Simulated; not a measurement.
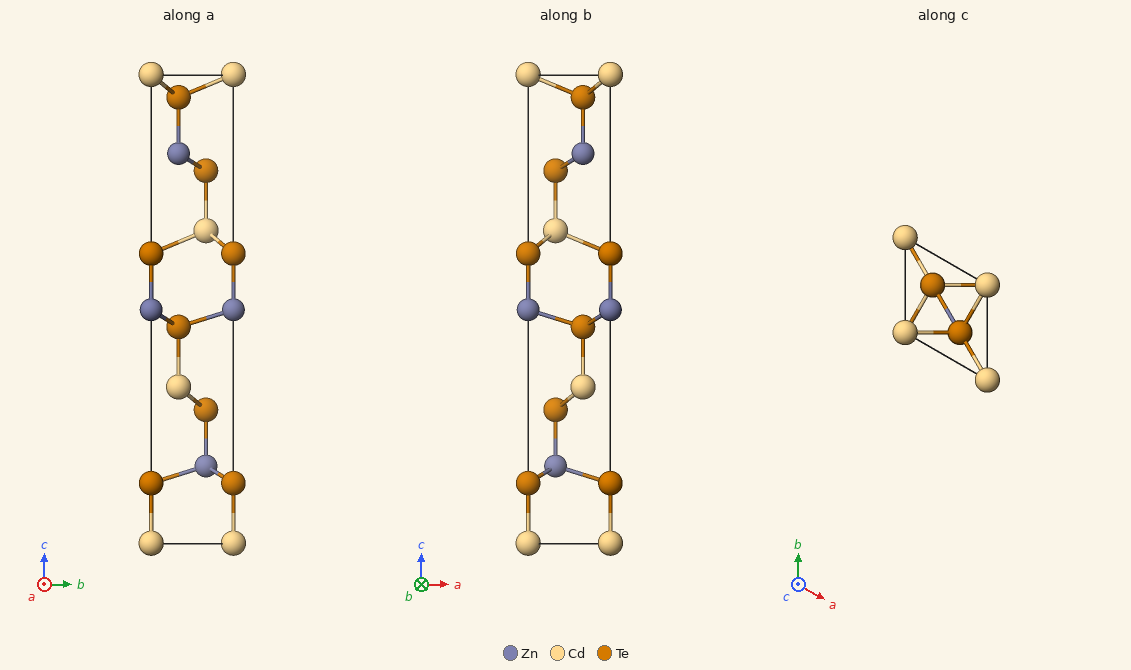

Ball-and-stick drawing of the structure, looking along the a axis, along the b axis and along the c axis. One conventional unit cell is outlined, and atoms on its boundary appear in each equivalent place.

Bonds shown: Cd–Te up to 3.54 Å, Te–Zn up to 3.37 Å (cut-off distances).

The composition is ZnCdTe₂.

What does the coordination shell of Zn look like?

Answer. Four Te in a tetrahedral arrangement.

How many neighbours does Cd have, and of what kind?

Answer. Each Cd has four Te in a tetrahedral arrangement.

How do the bonded atoms link up through the crystal?

Answer. The bonds build a three-dimensional framework.

It goes back to a structure listed in the Materials Project. Earlier steps of the study may have refined or changed the cell and positions. A calculation with the program used it as input.

The PBE band structure behind this (4 atoms in its input) needed 19 s (wall time) on 2 threads of Arm Neoverse V1, with a peak memory of 0.53 GiB. The host was shared, and the program was a development build.
